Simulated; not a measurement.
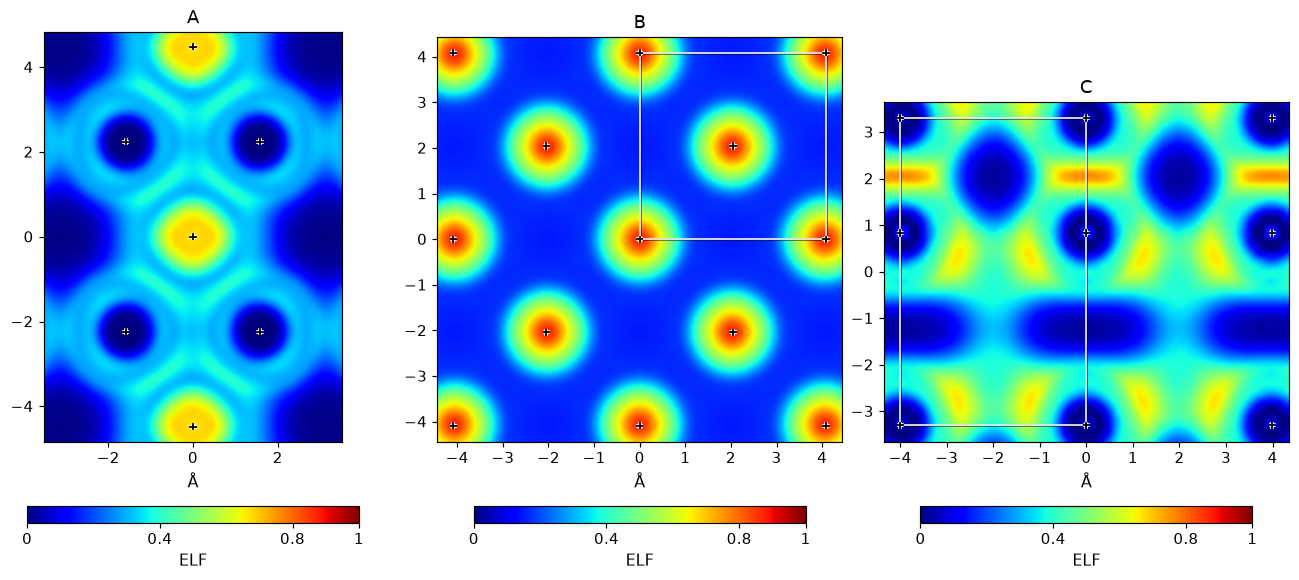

The electron localisation function of 3 systems, each on a plane through atoms (crosses mark nuclei in the plane).

The calculation used Kohn-Sham DFT of a periodic cell, LDA, built-in PAW.

System 1: Ag, the (100) plane of the conventional cell. Space group Fm-3m; computed pressure about −8 GPa in this cell.

```yaml
crystal:
  lattice:
    - [4.08550, 0.00000, 0.00000]
    - [0.00000, 4.08550, 0.00000]
    - [0.00000, 0.00000, 4.08550]
  atoms:
    - { symbol: Ag, position: [0.00000, 0.00000, 0.00000] }
    - { symbol: Ag, position: [0.50000, 0.50000, 0.00000] }
    - { symbol: Ag, position: [0.50000, 0.00000, 0.50000] }
    - { symbol: Ag, position: [0.00000, 0.50000, 0.50000] }
```

System 2: Ge, the (100) plane of the conventional cell. Space group P6₃/mmc; a structure from a database of computed crystals, not necessarily the ambient phase.

System 3: Sn₂Pt, the (101) plane of the conventional cell. Space group Fm-3m; computed pressure about 4 GPa in this cell.

```
CELL_PARAMETERS angstrom
6.33817 0.00000 0.00000
0.00000 6.33817 0.00000
0.00000 0.00000 6.33817
ATOMIC_POSITIONS crystal
Pt 0.00000 0.00000 0.00000
Pt 0.50000 0.50000 0.00000
Pt 0.50000 0.00000 0.50000
Pt 0.00000 0.50000 0.50000
Sn 0.75000 0.25000 0.25000
Sn 0.25000 0.75000 0.25000
Sn 0.25000 0.25000 0.75000
Sn 0.75000 0.75000 0.75000
Sn 0.25000 0.25000 0.25000
Sn 0.75000 0.75000 0.25000
Sn 0.75000 0.25000 0.75000
Sn 0.25000 0.75000 0.75000
```

Q: Which map belongs to which system?

A: Panel A is system 3, Sn₂Pt: the plane holds Pt and Sn. Sn–Pt (2.74 Å): the ELF is about 0.40 at the midpoint. Panel B is system 1, Ag: the plane holds Ag. Ag–Ag (2.89 Å): the ELF is about 0.15 at the midpoint: no shared electron pair shows on this line. Panel C is system 2, Ge: the plane holds Ge. Ge–Ge (2.47 Å): the ELF peaks at about 0.75 between the atoms: a covalent bond.

Time and hardware: 3 timed runs behind this (LDA single point) took 0.69 to 3.1 s of wall time each, on 2 threads of Arm Neoverse V1 or Arm Neoverse V2. Launch command: `dft run input.yaml --threads 2 --pin off --max-ram 5632MiB --backend cpu --events-out ev --progress --plain --runs-dir out`. The hosts were shared, so the times are rough. The program was a development build.
